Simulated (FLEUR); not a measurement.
# TiPd (Pm-3m) in FLEUR: convergence with k mesh

Aim: find how far k mesh must go before the results for TiPd settle, at PBE. This setting moves, with any that are tied to it; all else stays.

Everything below comes from runs of FLEUR MaX-R8.1 (later development tree). Logs are shortened: lines on timing, memory, paths and dates and some standing lists are left out, and cuts for length are marked.

## Step 1: The structure

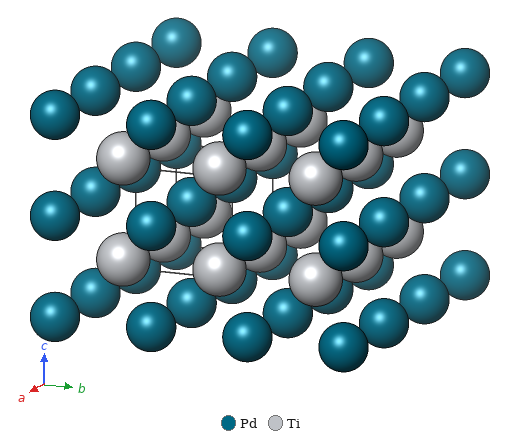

The structure, seen slightly off an axis (palladium blue, titanium light grey).

## Step 2: With k mesh 2 × 2 × 2

inp.xml

```xml
<?xml version="1.0" encoding="UTF-8" standalone="no"?>
<fleurInput fleurInputVersion="0.39">
   <comment>
      TiPd                                                                                                
   </comment>
   <calculationSetup>
      <cutoffs Kmax="4.47" Gmax="13.9" GmaxXC="13.9" numbands="0"/>
      <scfLoop itmax="60" minDistance="0.00001" maxIterBroyd="15" imix="Anderson" alpha="0.05" precondParam="0.0" spinf="2.0" sdNocoIR="T"/>
      <coreElectrons ctail="T" frcor="F" kcrel="0" coretail_lmax="0"/>
      <xcFunctional name="pbe" relativisticCorrections="F"/>
      <magnetism jspins="1"/>
      <soc l_soc="F" theta="0.0" phi="0.0" spav="F"/>
      <expertModes spex="0" secvar="F"/>
      <geometryOptimization l_f="T" forcealpha="1.0" forcemix="BFGS" epsdisp="0.0005" epsforce="0.0002"/>
      <ldaU l_linMix="F" mixParam="0.05" spinf="1.0"/>
   </calculationSetup>
   <cell>
      <bzIntegration valenceElectrons="30.0" mode="hist" fermiSmearingEnergy="0.00183747">
         <kPointListSelection listName="default-1"/>
         <!-- k-points included here -->
         <xi:include xmlns:xi="http://www.w3.org/2001/XInclude" href="kpts.xml"> </xi:include>
      </bzIntegration>
      <!-- symmetry operations included here -->
      <xi:include xmlns:xi="http://www.w3.org/2001/XInclude" href="sym.xml"> </xi:include>
      <bulkLattice scale="1.0">
         <bravaisMatrix>
            <row-1>    6.0093290762280001     0.0000000000000000     0.0000000000000000</row-1>
            <row-2>    0.0000000000000000     6.0093290762280001     0.0000000000000000</row-2>
            <row-3>    0.0000000000000000     0.0000000000000000     6.0093290762280001</row-3>
         </bravaisMatrix>
      </bulkLattice>
   </cell>
   <atomSpecies>
      <species name="Palladium (Pd)" element="Pd" atomicNumber="46">
         <mtSphere radius="2.58" gridPoints="863" logIncrement="0.015"/>
         <atomicCutoffs lmax="10" lnonsphr="10"/>
         <electronConfig flipSpins="F">
            <coreConfig>(1s1/2) (2s1/2) (2p1/2) (2p3/2) (3s1/2) (3p1/2) (3p3/2) (3d3/2) (3d5/2)</coreConfig>
            <valenceConfig>(4s1/2) (4p1/2) (4p3/2) (5s1/2) (4d3/2) (4d5/2)</valenceConfig>
            <stateOccupation state="(5s1/2)" spinUp="0.500000" spinDown="0.500000"/>
            <stateOccupation state="(4d3/2)" spinUp="1.800000" spinDown="1.800000"/>
            <stateOccupation state="(4d5/2)" spinUp="2.700000" spinDown="2.700000"/>
         </electronConfig>
         <energyParameters s="5" p="5" d="4" f="4"/>
         <lo type="SCLO" l="0" n="4" eDeriv="0"/>
         <lo type="SCLO" l="1" n="4" eDeriv="0"/>
         <lo type="SCLO" l="1" n="4" eDeriv="1"/>
         <lo type="SCLO" l="2" n="4" eDeriv="2"/>
         <lo type="SCLO" l="3" n="4" eDeriv="2"/>
      </species>
      <species name="Titanium (Ti)" element="Ti" atomicNumber="22">
         <mtSphere radius="2.19" gridPoints="731" logIncrement="0.016"/>
         <atomicCutoffs lmax="9" lnonsphr="9"/>
         <electronConfig flipSpins="F">
            <coreConfig>(1s1/2) (2s1/2) (2p1/2) (2p3/2)</coreConfig>
            <valenceConfig>(3s1/2) (3p1/2) (3p3/2) (4s1/2) (3d3/2) (3d5/2)</valenceConfig>
            <stateOccupation state="(3d3/2)" spinUp="0.400000" spinDown="0.400000"/>
            <stateOccupation state="(3d5/2)" spinUp="0.600000" spinDown="0.600000"/>
         </electronConfig>
         <energyParameters s="4" p="4" d="3" f="4"/>
         <lo type="SCLO" l="0" n="3" eDeriv="0"/>
         <lo type="SCLO" l="1" n="3" eDeriv="0"/>
         <lo type="SCLO" l="1" n="3" eDeriv="1"/>
         <lo type="SCLO" l="2" n="3" eDeriv="2"/>
         <lo type="SCLO" l="3" n="4" eDeriv="2"/>
      </species>
   </atomSpecies>
   <atomGroups>
      <atomGroup species="Palladium (Pd)">
         <relPos label="                   1">.0000000000 .0000000000 .0000000000</relPos>
         <force calculate="T" relaxXYZ="TTT"/>
      </atomGroup>
      <atomGroup species="Titanium (Ti)">
         <relPos label="                   2">1.000/2.000 1.000/2.000 1.000/2.000</relPos>
         <force calculate="T" relaxXYZ="TTT"/>
      </atomGroup>
   </atomGroups>
   <output dos="F" band="F" slice="F">
      <checks vchk="F" cdinf="F"/>
      <bandDOS minEnergy="-.5*Htr" maxEnergy="0.5*Htr" sigma="0.015" storeEVData="T"/>
      <vacuumDOS vacdos="F" integ="F" star="F" nstars="0" locx1="0.0" locy1="0.0" locx2="0.0" locy2="0.0" nstm="0" tworkf="0.0"/>
      <unfoldingBand unfoldBand="F" supercellX="1" supercellY="1" supercellZ="1"/>
      <plotting iplot="0" polar="F">
         <plot TwoD="T" vec1="  1.0  0.0  0.0" vec2="  0.0  1.0  0.0" vec3="  0.0  0.0  1.0" zero="  0.0  0.0  0.0" file="plot"/>
      </plotting>
      <chargeDensitySlicing numkpt="0" minEigenval="0.0" maxEigenval="0.0" nnne="0" pallst="F"/>
      <specialOutput eonly="F"/>
      <moessbauerParams electricFieldGradient="T" isomerShift="T" coreHyperfine="T" valenceHyperfine="T"/>
      <magneticCircularDichroism mcd="F" energyLo="-10.0" energyUp="0.0"/>
   </output>
  <!-- We include the file relax.xml here to enable relaxations (see documentation) -->
  <xi:include xmlns:xi="http://www.w3.org/2001/XInclude" href="relax.xml"> <xi:fallback/> </xi:include>
</fleurInput>
```

crystal.txt

```
TiPd
&input cartesian=F /
3.1800000000  0.0000000000  0.0000000000
0.0000000000  3.1800000000  0.0000000000
0.0000000000  0.0000000000  3.1800000000
1.8897261246
1.0 1.0 1.0

2
46 0.0000000000  0.0000000000  0.0000000000
22 0.5000000000  0.5000000000  0.5000000000

&kpt div1=2 div2=2 div3=2 gamma=T /
```

Potentials or basis: all-electron, FLAPW.

Run with:

```bash
$ inpgen -f crystal.txt -profile fastHighL
$ # inp.xml edited to the form shown
$ fleur_MPI
```

It took 18 s on 1 thread of Arm Neoverse V1, shared host; peak memory 0.07 GiB.

Results:

```
Free energy                                           : -160570.9448 eV
Band gap on the k mesh                                : none (metal or under the smearing width)
Valence electrons inside the program's atomic spheres : Pd 17.30; Ti 9.89 (radii Pd 2.58, Ti 2.19 bohr)
```

## Step 3: With k mesh 3 × 3 × 3

inp.xml is that of step 2.

crystal.txt, as its differences from that of step 2:

```diff
@@ -12,2 +12,2 @@
 
-&kpt div1=2 div2=2 div3=2 gamma=T /
+&kpt div1=3 div2=3 div3=3 gamma=T /
```

Potentials or basis: all-electron, FLAPW.

Run with:

```bash
$ inpgen -f crystal.txt -profile fastHighL
$ # inp.xml edited to the form shown
$ fleur_MPI
```

It took 20 s on 1 thread of Arm Neoverse V1, shared host; peak memory 0.07 GiB.

What came out:

- Free energy: -160571.7547 eV
- Band gap on the k mesh: none (metal or under the smearing width)
- Valence electrons inside the program's atomic spheres: Pd 17.19; Ti 9.88 (radii Pd 2.58, Ti 2.19 bohr)

## Step 4: With k mesh 4 × 4 × 4

inp.xml is that of step 3.

crystal.txt, as its differences from that of step 3:

```diff
@@ -12,2 +12,2 @@
 
-&kpt div1=3 div2=3 div3=3 gamma=T /
+&kpt div1=4 div2=4 div3=4 gamma=T /
```

Run with:

```bash
$ inpgen -f crystal.txt -profile fastHighL
$ # inp.xml edited to the form shown
$ fleur_MPI
```

Run time: 30 s. Hardware: 1 thread of Arm Neoverse V1, shared host; peak memory 0.07 GiB.

What came out:

| Item | Value |
| --- | --- |
| Free energy | -160571.8637 eV |
| Band gap on the k mesh | none (metal or under the smearing width) |
| Valence electrons inside the program's atomic spheres | Pd 17.21; Ti 9.83 (radii Pd 2.58, Ti 2.19 bohr) |

## Step 5: With k mesh 6 × 6 × 6

inp.xml is that of step 4.

crystal.txt, as its differences from that of step 4:

```diff
@@ -12,2 +12,2 @@
 
-&kpt div1=4 div2=4 div3=4 gamma=T /
+&kpt div1=6 div2=6 div3=6 gamma=T /
```

Run with:

```bash
$ inpgen -f crystal.txt -profile fastHighL
$ # inp.xml edited to the form shown
$ fleur_MPI
```

It took 49 s on 1 thread of Arm Neoverse V1, shared host; peak memory 0.07 GiB.

What came out:

```
Free energy                                           : -160571.7699 eV
Band gap on the k mesh                                : none (metal or under the smearing width)
Valence electrons inside the program's atomic spheres : Pd 17.20; Ti 9.84 (radii Pd 2.58, Ti 2.19 bohr)
```

## Step 6: With k mesh 7 × 7 × 7

inp.xml is that of step 5.

crystal.txt, as its differences from that of step 5:

```diff
@@ -12,2 +12,2 @@
 
-&kpt div1=6 div2=6 div3=6 gamma=T /
+&kpt div1=7 div2=7 div3=7 gamma=T /
```

Potentials or basis: all-electron, FLAPW.

Run with:

```bash
$ inpgen -f crystal.txt -profile fastHighL
$ # inp.xml edited to the form shown
$ fleur_MPI
```

It took 50 s on 1 thread of Arm Neoverse V1, shared host; peak memory 0.07 GiB.

Results:

```
Free energy                                           : -160571.7838 eV
Band gap on the k mesh                                : none (metal or under the smearing width)
Valence electrons inside the program's atomic spheres : Pd 17.21; Ti 9.83 (radii Pd 2.58, Ti 2.19 bohr)
```

## Step 7: With k mesh 8 × 8 × 8

inp.xml is that of step 6.

crystal.txt, as its differences from that of step 6:

```diff
@@ -12,2 +12,2 @@
 
-&kpt div1=7 div2=7 div3=7 gamma=T /
+&kpt div1=8 div2=8 div3=8 gamma=T /
```

Run with:

```bash
$ inpgen -f crystal.txt -profile fastHighL
$ # inp.xml edited to the form shown
$ fleur_MPI
```

It took 80 s on 1 thread of Arm Neoverse V1, shared host; peak memory 0.07 GiB.

What came out:

```yaml
Free_energy: -160571.7606 eV
Band_gap_on_the_k_mesh: none (metal or under the smearing width)
Valence_electrons_inside_the_program's_atomic_spheres: Pd 17.21; Ti 9.83 (radii Pd 2.58, Ti 2.19 bohr)
```

## Step 8: With k mesh 10 × 10 × 10

inp.xml is that of step 7.

crystal.txt, as its differences from that of step 7:

```diff
@@ -12,2 +12,2 @@
 
-&kpt div1=8 div2=8 div3=8 gamma=T /
+&kpt div1=10 div2=10 div3=10 gamma=T /
```

Run with:

```bash
$ inpgen -f crystal.txt -profile fastHighL
$ # inp.xml edited to the form shown
$ fleur_MPI
```

Wall time 2.1 min (1 thread of Arm Neoverse V1, shared host); peak memory 0.07 GiB.

What came out:

| Item | Value |
| --- | --- |
| Free energy | -160571.7724 eV |
| Band gap on the k mesh | none (metal or under the smearing width) |
| Valence electrons inside the program's atomic spheres | Pd 17.21; Ti 9.83 (radii Pd 2.58, Ti 2.19 bohr) |

## Step 9: With k mesh 12 × 12 × 12

inp.xml is that of step 8.

crystal.txt, as its differences from that of step 8:

```diff
@@ -12,2 +12,2 @@
 
-&kpt div1=10 div2=10 div3=10 gamma=T /
+&kpt div1=12 div2=12 div3=12 gamma=T /
```

Potentials or basis: all-electron, FLAPW.

Run with:

```bash
$ inpgen -f crystal.txt -profile fastHighL
$ # inp.xml edited to the form shown
$ fleur_MPI
```

Log:

```text
Welcome to FLEUR        (www.flapw.de)
      MaX-Release 8.1          (www.max-centre.eu)

 ========== k-point set info ==========
 Selected k-point list: default-1
 k-point list type: mesh
 12 x 12 x 12
 Number of k points: 84

 ------------Calculation Setup---------------------------
 Number of MPI-tasks      :            1
 Number of PE/node        :            1
 Number of OMP-threads    :            1
 Most efficient MPI parallelization for:
           1           2           3           4           6           7          12          14          21          28          42          84
 Additional eigenvalue parallelization possible
 Number of basis functions:          411
 Approximate size of matrices (H+S) per k-point:         0.003 GB
 --------------------------------------------------------
 Iteration:     1   Distance:      15.62028231 me/bohr^3
 Iteration:     2   Distance:      11.92199911 me/bohr^3
 Iteration:     3   Distance:       6.10108248 me/bohr^3
 Iteration:     4   Distance:       3.73881044 me/bohr^3
 Iteration:     5   Distance:       5.10215623 me/bohr^3
 Iteration:     6   Distance:       1.25277254 me/bohr^3
 Iteration:     7   Distance:       0.52099178 me/bohr^3
 Iteration:     8   Distance:       0.23901311 me/bohr^3
 Iteration:     9   Distance:       0.13944307 me/bohr^3
 Iteration:    10   Distance:       0.06583798 me/bohr^3
 Iteration:    11   Distance:       0.04243133 me/bohr^3
 Iteration:    12   Distance:       0.00244558 me/bohr^3
 Iteration:    13   Distance:       0.00259011 me/bohr^3
 Iteration:    14   Distance:       0.00021052 me/bohr^3
 Iteration:    15   Distance:       0.00019898 me/bohr^3
 Iteration:    16   Distance:       0.00013296 me/bohr^3
 Iteration:    17   Distance:       0.00006732 me/bohr^3
 Iteration:    18   Distance:       0.00003093 me/bohr^3
 Iteration:    19   Distance:       0.00000640 me/bohr^3

 ********************************************************************
 Run finished successfully
 Stop message:
   Structural relaxation: Done
 ********************************************************************
```

Wall time 2.8 min (1 thread of Arm Neoverse V1, shared host); peak memory 0.07 GiB.

Results:

| Item | Value |
| --- | --- |
| Free energy | -160571.7718 eV |
| Band gap on the k mesh | none (metal or under the smearing width) |
| Valence electrons inside the program's atomic spheres | Pd 17.21; Ti 9.83 (radii Pd 2.58, Ti 2.19 bohr) |

## Step 10: Summary

```
      k mesh  energy less the tightest run, at zero smearing (meV/atom)  SCF cycles  CPU time (s)  peak memory (GiB)
   2 × 2 × 2                                                     408.29          18            18               0.07
   3 × 3 × 3                                                      12.49          20            20               0.07
   4 × 4 × 4                                                     -43.02          19            30               0.07
   6 × 6 × 6                                                       3.48          20            49               0.07
   7 × 7 × 7                                                      -6.83          20            50               0.07
   8 × 8 × 8                                                       6.62          21            80               0.07
10 × 10 × 10                                                      -1.17          22           130               0.07
12 × 12 × 12                                                       0.00          20           170               0.07
```

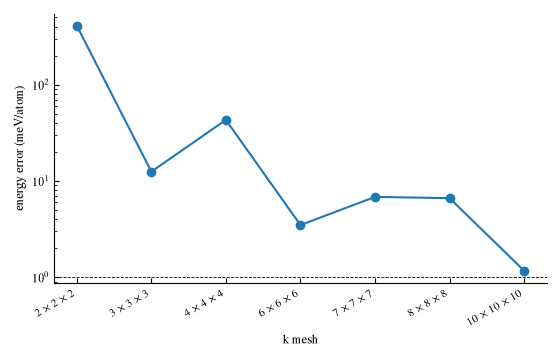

Size of the energy error against the tightest run, which is left out; errors under 0.01 meV/atom are drawn at 0.01, and the dashed line marks 1 meV/atom.

Not settled before the last step: the energy (to 1 meV/atom). Meshes of other sizes hit other points, so gaps and Fermi surfaces needn't settle smoothly. The tightest run that finished is the yardstick and may itself not be fully converged.
